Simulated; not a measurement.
# Calculations on MnNi₃

**1. Relaxation**

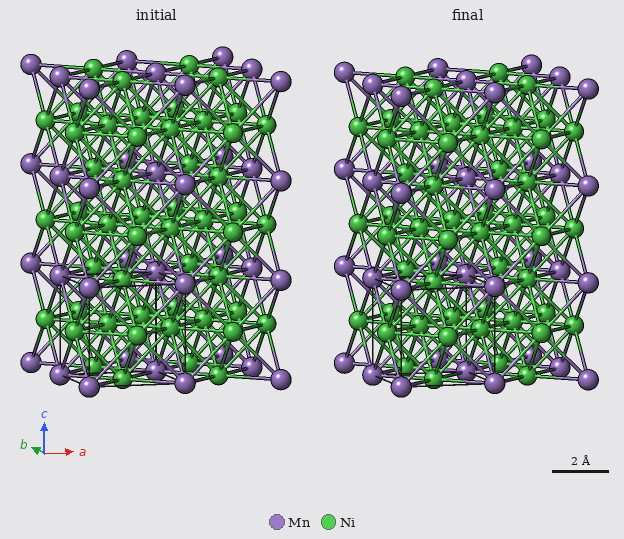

The structure of crystalline MnNi$_{3}$ (set up in Pm-3m) (coarse preliminary run) before (left) and after (right) a relaxation, at one scale.

Style: ball-and-stick. Shown: the cell of the calculation, repeated 2 × 2 × 3 with one cell outlined, slightly off an axis.

All numbers below come from DFT PBEsol, scalar-relativistic, plane waves, PAW.

Input file:
```yaml
crystal:
  lattice:
    - [3.593, 0.0, 0.0]
    - [0.0, 3.593, 0.0]
    - [0.0, 0.0, 3.593]
  atoms:
    - { symbol: Mn, position: [0.0, 0.0, 0.0], spin: 3.53 }
    - { symbol: Ni, position: [0.0, 0.5, 0.5], spin: 0.59 }
    - { symbol: Ni, position: [0.5, 0.0, 0.5], spin: 0.59 }
    - { symbol: Ni, position: [0.5, 0.5, 0.0], spin: 0.59 }
basis:
  ecutwfc: 420
kpoints:
  mp_grid: { grid: [6, 6, 6] }
hamiltonian:
  xc: pbesol
scf:
  occupations: { method: gaussian, width: 0.1 }
output:
  forces: true
  stress: true
  eigenvalues: true
  populations: true
magnetization:
  spin_polarized: true
relax:
  adjacent_minimum: "off"
  f_tol: 0.05
  max_steps: 80
  cell: { stress_tol: 0.5 }
```

Launched with:
```bash
dft run input.yaml --threads 1 --pin off --max-ram 2560MiB --backend cpu --events-out ev --progress --plain --runs-dir out
```

Describe what moved and what it gained.

Over 3 accepted moves (4 points after the start) the energy falls by 0.143 eV per cell of the calculation. All forces vanish by symmetry, so only the cell relaxes. Pressure: −12.86 GPa at the start and −0.02 GPa at the end. At 1 point the geometry stayed and the basis and grid were re-selected for the new cell (energy shift of 1.2 meV per cell of the calculation at most each time). The atoms keep their places relative to the cell (all moves are under 0.005 Å). The drawn cell changes as follows: a = b = c 3.593 → 3.505 Å (−2.4 %); the volume changes by −7.2 %. Some distances before and after: Mn1–Ni2 2.541 → 2.479 Å, Ni2–Ni3 2.541 → 2.479 Å. The space group stays Pm-3m (No. 221).

**2. A change**

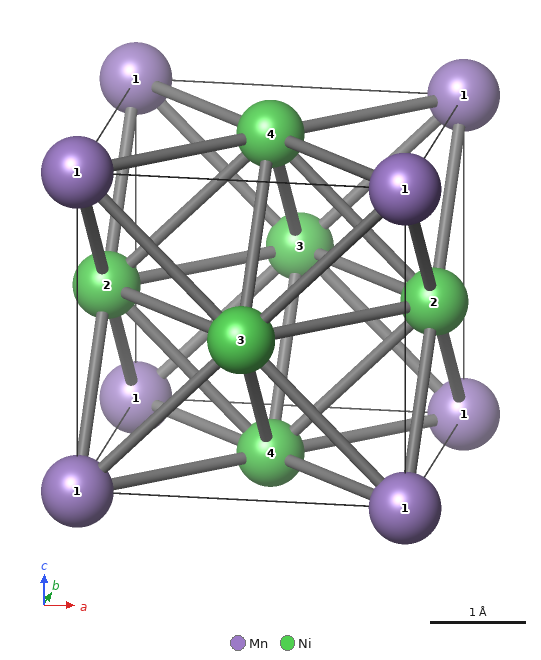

This is crystalline MnNi3 (set up in Pm-3m). Style: ball-and-stick. Shown: the cell of the calculation, from a free direction.

All numbers below come from DFT PBEsol, scalar-relativistic, plane waves, PAW. Set-up: plane-wave cutoff 420 eV; k-point mesh 16 × 16 × 16; occupations gaussian; smearing width 0.1 eV; collinear spin.

Now this is done to it. Equal strain along all axes, −3.0 %, is applied. Symmetry leaves the atoms no freedom, so this is a single point.

Input
```yaml
crystal:
  lattice:
    - [3.3993243718, 0.0, 0.0]
    - [0.0, 3.3993243718, 0.0]
    - [0.0, 0.0, 3.3993243718]
  atoms:
    - { symbol: Mn, position: [0.0, 0.0, 0.0], spin: 3.27 }
    - { symbol: Ni, position: [0.0, 0.5, 0.5], spin: 0.59 }
    - { symbol: Ni, position: [0.5, 0.0, 0.5], spin: 0.59 }
    - { symbol: Ni, position: [0.5, 0.5, 0.0], spin: 0.59 }
basis:
  ecutwfc: 420
kpoints:
  mp_grid: { grid: [16, 16, 16] }
hamiltonian:
  xc: pbesol
scf:
  occupations: { method: gaussian, width: 0.1 }
output:
  forces: true
  stress: true
  eigenvalues: true
  populations: true
magnetization:
  spin_polarized: true
```

Launched with:
```bash
dft run input.yaml --threads 1 --pin off --max-ram 2560MiB --backend cpu --events-out ev --progress --plain --runs-dir out
```

Predict the response.

Answer. Among the bonded contacts that change: Mn–Ni 2.478 → 2.404 Å, Ni–Ni 2.478 → 2.404 Å. The space group stays Pm-3m (No. 221). The energy rises by 63.7 meV per atom. Pressure: 0.0 GPa before, 23.5 GPa after. All forces vanish by symmetry. The absolute magnetisation per cell goes from 4.91 to 4.38 μB (net moment 4.56 and 4.10 μB).

Drawn alike, the variant:

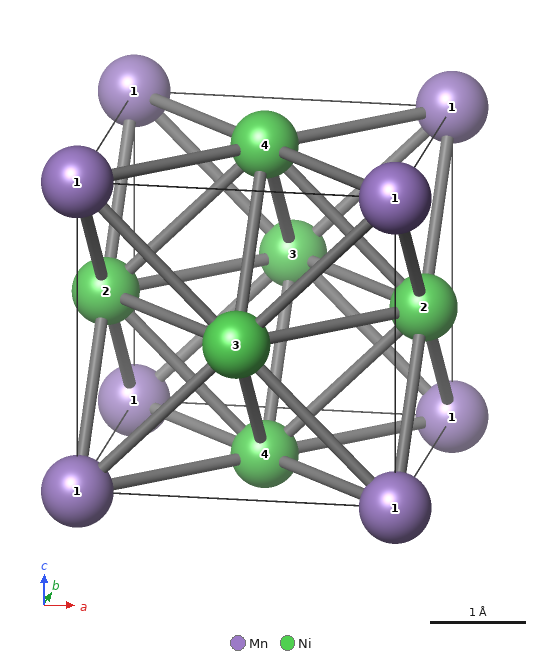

**3. Series**

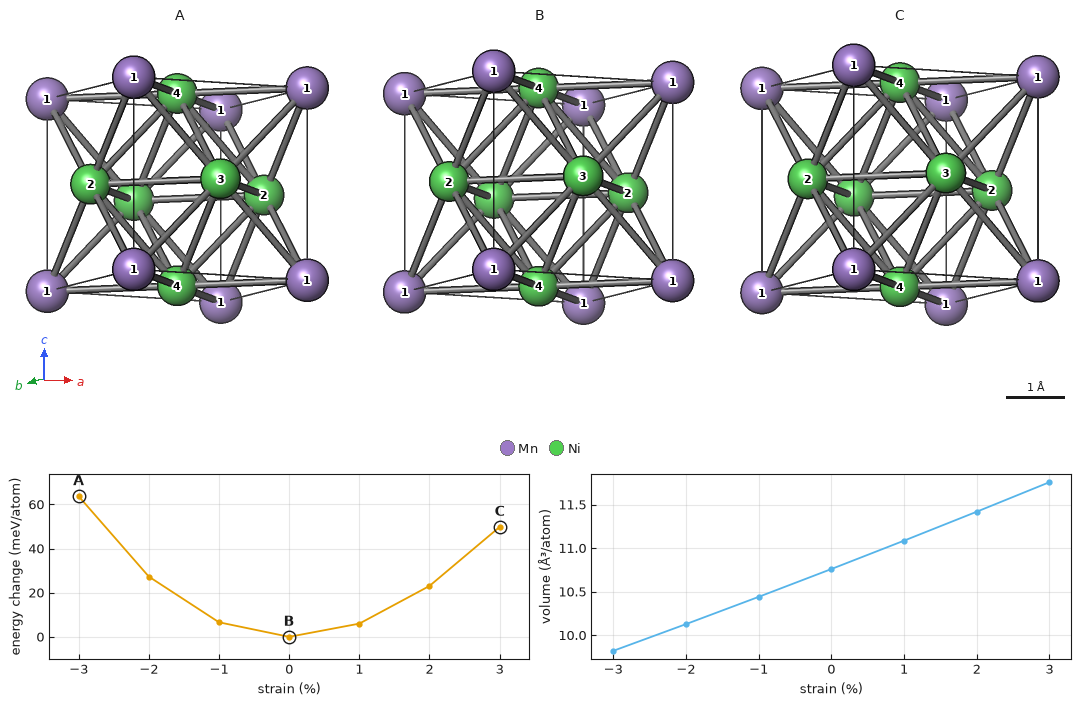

Members of a series of calculations on crystalline MnNi$_{3}$ (set up in Pm-3m), marked on the first curve. Style: ball-and-stick. Shown: the cell of the calculation, from a free direction.

These are results of DFT PBEsol, scalar-relativistic, plane waves, PAW, not measurements. Set-up: plane-wave cutoff 420 eV; k-point mesh 16 × 16 × 16; occupations gaussian; smearing width 0.1 eV; collinear spin.

### Which kind of strain is it, and how does the structure respond?

Equal strain along all axes, cell held, atoms relaxed. A (strain −3.0 %): energy change 63.7 meV/atom, volume 9.82 Å³ per atom. B (strain 0.0 %): energy change 0.0 meV/atom, volume 10.76 Å³ per atom. C (strain 3.0 %): energy change 49.8 meV/atom, volume 11.76 Å³ per atom. The rest compares A with C. The drawn cell changes as follows: a = b = c 3.399 → 3.610 Å (+6.2 %); the volume changes by +19.7 %. Near-neighbour distances before and after: Mn–Ni 2.404 → 2.552 Å, Ni–Ni 2.404 → 2.552 Å.

Wall time of the runs with 4 atoms in the input, where recorded: PBEsol single point (7 runs), 23 to 28 s each on one thread of AMD EPYC 9R45 (Zen 5); PBEsol cell relaxation, 43 s on one thread of Arm Neoverse V1. Each time covers all that its run computed. The hosts were shared, and the program was a development build.
